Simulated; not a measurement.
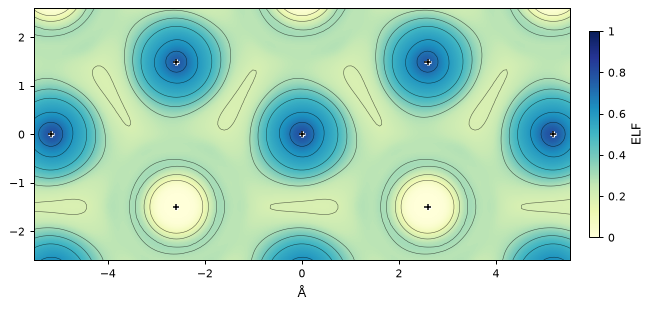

The ELF on a plane through atoms (crosses mark nuclei in the plane).

Computed with an electronic-structure code, DFT PBE, scalar-relativistic, plane waves, PAW.

Candidates:
A. SnAu$_{5}$, a = 5.18 Å, b = 5.18 Å, c = 14.66 Å, α = 90.00°, β = 90.00°, γ = 120.00°. Space group R32; computed without spin polarisation.
B. CdTe, a = 6.62 Å, b = 6.62 Å, c = 6.62 Å, α = 90.00°, β = 90.00°, γ = 90.00°. Space group F-43m.
C. Si, a = 5.47 Å, b = 5.47 Å, c = 5.47 Å, α = 90.00°, β = 90.00°, γ = 90.00°. Space group Fd-3m.

Which system is this?

Candidate A: SnAu$_{5}$ on the (001) plane of the conventional cell, which holds Sn and Au. Sn–Au (2.99 Å): the ELF is about 0.25 at the midpoint; no shared electron pair shows on this line. Au–Au (2.99 Å): the ELF is about 0.20 at the midpoint (no localised pair shows between them).

Timing: 3 timed runs behind this (PBE cell relaxation; inputs of 2 to 6 atoms) took 1.9 s to 1.8 min of wall time each, on 2 threads of AMD EPYC 7B13 (Zen 3) or Intel Xeon 6975P-C (Granite Rapids). The hosts were shared, so the times are rough. The program was a development build.
